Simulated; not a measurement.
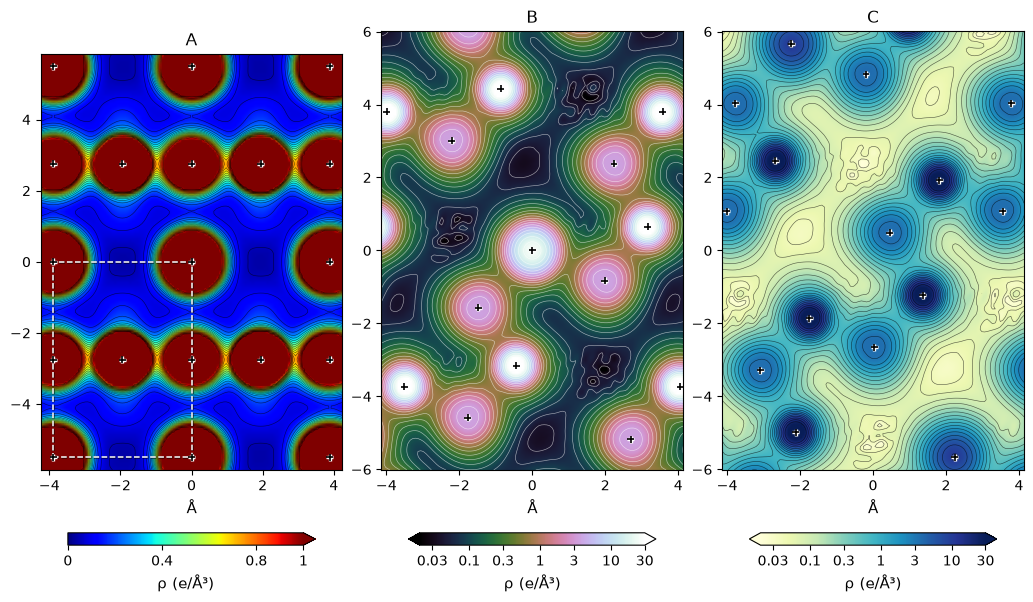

The valence pseudo-density of 3 systems, each on a plane through atoms (crosses mark nuclei in the plane).

All numbers below come from an electronic-structure code, DFT PBEsol, scalar-relativistic, plane waves, PAW.

System 1: SrTiO₃, the (011) plane of the conventional cell. Space group Pm-3m; a cell that goes back to a database of computed crystals (as listed there, or changed since), not necessarily the ambient phase; computed without spin polarisation.

```yaml
crystal:
  lattice:
    - [3.89114, 0.00000, 0.00000]
    - [0.00000, 3.89114, 0.00000]
    - [0.00000, 0.00000, 3.89114]
  atoms:
    - { symbol: Sr, position: [0.00000, 0.00000, 0.00000] }
    - { symbol: Ti, position: [0.50000, 0.50000, 0.50000] }
    - { symbol: O, position: [0.50000, 0.00000, 0.50000] }
    - { symbol: O, position: [0.50000, 0.50000, 0.00000] }
    - { symbol: O, position: [0.00000, 0.50000, 0.50000] }
```

System 2: CdGa₁₇N₁₈ (cell charge −1, with a compensating background) (cell with a defect), the (101̄) plane of the calculation cell. 

```cif
data_structure
_symmetry_space_group_name_H-M 'P 1'
_symmetry_Int_Tables_number 1
_cell_length_a 7.5682
_cell_length_b 7.5682
_cell_length_c 7.5682
_cell_angle_alpha 78.222
_cell_angle_beta 78.222
_cell_angle_gamma 78.222
_cell_volume 409.41
loop_
_atom_site_label
_atom_site_type_symbol
_atom_site_fract_x
_atom_site_fract_y
_atom_site_fract_z
_atom_site_occupancy
Cd1 Cd 0.05390 0.38723 0.05390 1
Ga1 Ga 0.05499 0.05640 0.39031 1
Ga2 Ga 0.39031 0.38832 0.72307 1
Ga3 Ga 0.72307 0.38832 0.39031 1
Ga4 Ga 0.39031 0.05640 0.05499 1
Ga5 Ga 0.05499 0.72365 0.72307 1
Ga6 Ga 0.38963 0.72297 0.38963 1
Ga7 Ga 0.72415 0.05749 0.72415 1
Ga8 Ga 0.72307 0.72365 0.05499 1
Ga9 Ga 0.77461 0.10794 0.10945 1
Ga10 Ga 0.77906 0.77860 0.44527 1
Ga11 Ga 0.10945 0.10794 0.77461 1
Ga12 Ga 0.44527 0.11239 0.44527 1
Ga13 Ga 0.11121 0.78200 0.11121 1
Ga14 Ga 0.77461 0.44279 0.77461 1
Ga15 Ga 0.11121 0.44454 0.44867 1
Ga16 Ga 0.44527 0.77860 0.77906 1
Ga17 Ga 0.44867 0.44454 0.11121 1
N1 N 0.91504 0.24837 0.91504 1
N2 N 0.92956 0.93234 0.26477 1
N3 N 0.26477 0.26289 0.59901 1
N4 N 0.59901 0.26289 0.26477 1
N5 N 0.26477 0.93234 0.92956 1
N6 N 0.92956 0.59811 0.59901 1
N7 N 0.26405 0.59739 0.26405 1
N8 N 0.59734 0.93067 0.59734 1
N9 N 0.59901 0.59811 0.92956 1
N10 N 0.98010 0.31343 0.34672 1
N11 N 0.98600 0.98242 0.64909 1
N12 N 0.34672 0.31343 0.98010 1
N13 N 0.64909 0.31933 0.64909 1
N14 N 0.31951 0.98633 0.31951 1
N15 N 0.98010 0.68006 0.98010 1
N16 N 0.31951 0.65284 0.65300 1
N17 N 0.64909 0.98242 0.98600 1
N18 N 0.65300 0.65284 0.31951 1
```

System 3: Ga₁₇PbN₁₈ (cell with a defect), the (101̄) plane of the calculation cell. Spin-polarised.

Question: Match each panel to its system.

Answer: Panel A is system 1, SrTiO₃: the plane holds Sr, Ti and O. Ti–O (1.95 Å): the density is about 0.73 e/Å³ at the midpoint. Panel B is system 2, CdGa₁₇N₁₈: the plane holds Cd, Ga and N. Ga–N (1.90 Å): ρ is about 0.84 e/Å³ halfway. Panel C is system 3, Ga₁₇PbN₁₈: the plane holds Pb, Ga and N. Ga–N (1.91 Å): the density is about 0.79 e/Å³ at the midpoint.

Wall time of the runs: PBEsol cell relaxation (5 atoms), 2.9 s; PBEsol relaxation (2 runs, 36 atoms), 21 s to 3.3 min each. They ran on 8 threads of Arm Neoverse V1. Launch command: `dft run input.yaml --threads 8 --pin off --max-ram 16384MiB --backend cpu --events-out ev --progress --plain --runs-dir out`. This isn't a like-for-like benchmark. The hosts were shared, so the times are rough. The program was a development build.
